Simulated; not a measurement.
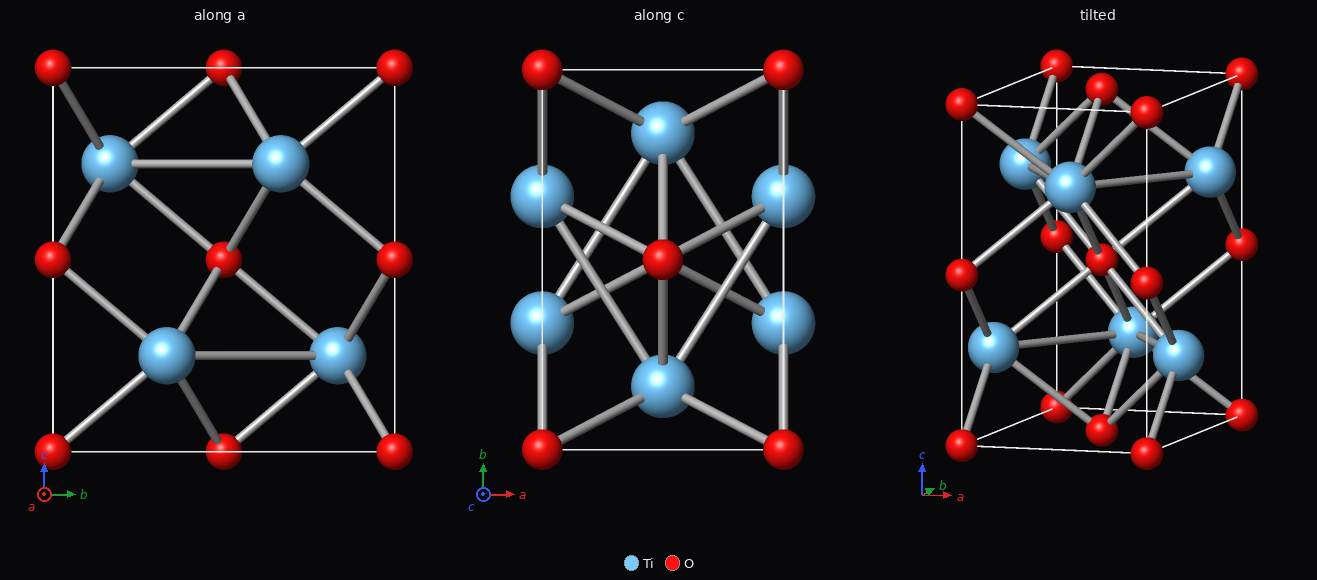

Ball-and-stick drawing of the structure, looking along the a axis, along the c axis and slightly off an axis. One conventional unit cell is framed, with atoms on its boundary repeated. Cell: a = 3.150 Å, b = 4.960 Å, c = 5.571 Å, α = 90.00°, β = 90.00°, γ = 90.00°.

Notes on the structure:

- Chemical formula TiO.
- Space group: Cmcm (No. 63). Lattice: base-centred orthorhombic.
- In the cell are 4 Ti, 4 O, which makes 4 formula units.
- The numbers of neighbours within bonding distance are Ti 10 and O 6. Some metal-metal contacts may not be counted.

The model was built from a structure listed in the Materials Project. The cell was then strained or its atoms displaced on purpose. It was the input of a calculation with the program.

At this level of theory the run's own cell isn't at rest (stretched, at -14 GPa), so its distances can differ from those at equilibrium, the more so the softer the solid.

Cost: the r2SCAN+U single point behind this (4 atoms in its input) needed 74 s (wall time) on one thread of Intel Xeon at 2.5 GHz (Skylake/Cascade Lake), with a peak memory of 0.75 GiB. The host was shared, so the time is rough. The program was a development build.
